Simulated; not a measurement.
System: HfPt.

Input

```
crystal:
  lattice:
    - [1.6753308959, -5.1708691027, 0.0]
    - [1.6753308959, 5.1708691027, 0.0]
    - [0.0, 0.0, 4.2980522119]
  atoms:
    - { symbol: Hf, position: [0.6415540764, 0.3584459236, 0.25] }
    - { symbol: Hf, position: [0.3584459236, 0.6415540764, 0.75] }
    - { symbol: Pt, position: [0.9075584822, 0.0924415178, 0.25] }
    - { symbol: Pt, position: [0.0924415178, 0.9075584822, 0.75] }
basis:
  ecutwfc: 500
kpoints:
  mp_grid: { grid: [14, 14, 10] }
hamiltonian:
  xc: r2scan
scf:
  occupations: { method: gaussian, width: 0.1 }
output:
  forces: true
  stress: true
  eigenvalues: true
  write_density: true
  write_potential: true
  elf: true
  volumetric_format: npy
relax:
  adjacent_minimum: "off"
  f_tol: 0.01
  max_steps: 60
  cell: { stress_tol: 0.1 }
```

Command:

```sh
dft run input.yaml --threads 1 --pin off --max-ram 2560MiB --backend cpu --events-out ev --progress --plain --runs-dir out
```

Below, planes, directions and counts refer to the conventional cell (a = 3.38 Å, b = 10.32 Å, c = 4.28 Å, α = 90.00°, β = 90.00°, γ = 90.00°).

The fields are those of the run's last geometry, not of the input's.

Space group Cmcm.

The calculation used DFT r2SCAN, scalar-relativistic, plane waves, PAW.

> Predict the valence pseudo-density and electron localisation function between the atoms.

Hf–Pt (2.74 Å): the density is about 0.42 e/Å³ at the midpoint; the ELF is about 0.40 at the midpoint.
Hf–Pt (2.95 Å): ρ is about 0.27 e/Å³ halfway; the ELF is about 0.30 at the midpoint; no shared electron pair shows on this line.

> Does the calculation make it a metal, or give it a gap?

It has no gap at the Fermi level in this calculation.

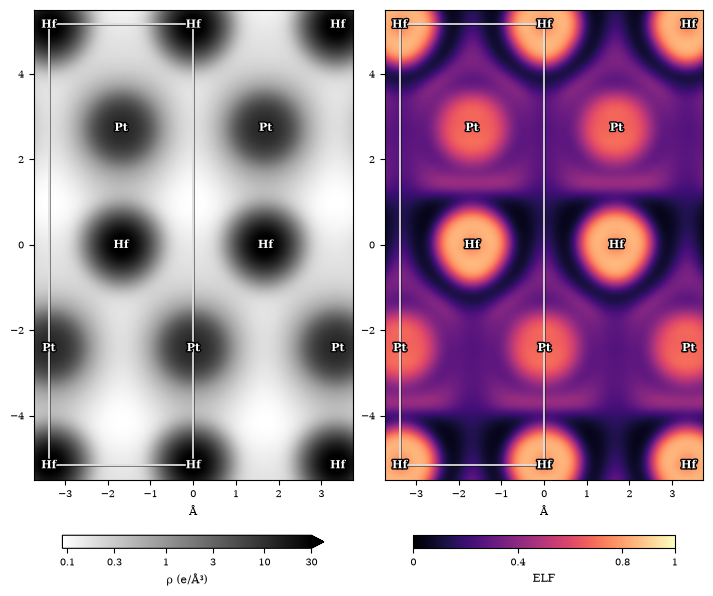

Computed valence pseudo-density and electron localisation function on the (001) plane of the conventional cell, in this order. 

The density is the valence pseudo-density of a PAW calculation; it isn't the true density close to the nuclei.

The r2SCAN cell relaxation behind this (4 atoms in its input) took 12 min on one thread of Intel Xeon at 2.7 GHz, with a peak memory of 1.5 GiB. The host was shared, and the program was a development build.
